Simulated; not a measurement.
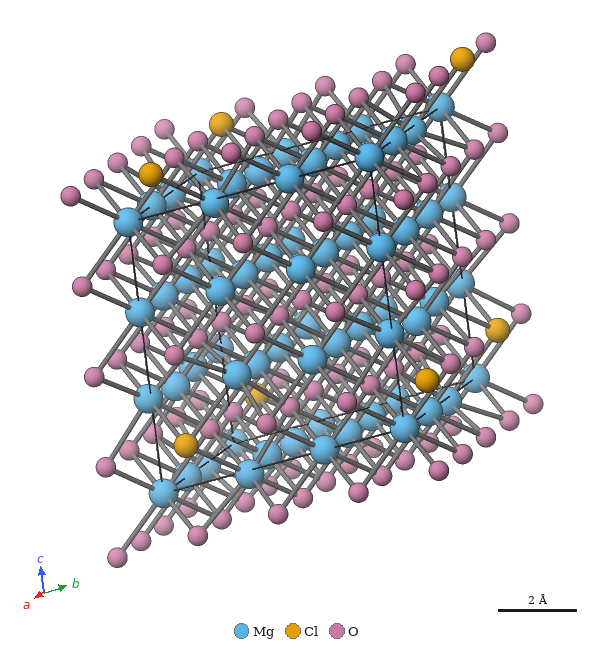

The structure above is drawn in ball-and-stick style and viewed slightly off an axis. The simulation cell is outlined; an atom on or near a face, edge or corner is repeated at each equivalent position. Some neighbours outside the box are added.

The bonds drawn are Cl–Mg up to 3.16 Å, Mg–O up to 2.65 Å (cut-off distances).

The composition is Mg27ClO26.

**Which atoms are bonded to O?**

Six Mg in a distorted octahedral arrangement at about 1.9 to 2.1 Å.

**What does the coordination shell of Cl look like?**

Each Cl has six Mg in an octahedral arrangement at about 2.3 Å.

**How far does the bonding extend?**

The bonds build a three-dimensional framework.

Origin of the cell: a structure as deposited in the Crystallography Open Database, repeated into a supercell with a point defect put in. The atoms were relaxed in a fixed cell with DFT, PBE, plane-wave PAW, scalar-relativistic.

At this level of theory the run's own cell isn't at rest (compressed, at 11 GPa), so its distances can differ from those at equilibrium, the more so the softer the solid.

Run time: the run behind this (54 atoms in its input) took 5.2 min (wall time) on 4 threads of Arm Neoverse V2, with a peak memory of 3.8 GiB. Command: `dft run input.yaml --threads 4 --pin off --max-ram 10240MiB --backend cpu --events-out ev --progress --plain --runs-dir out`. The host was shared, and the program was a development build.
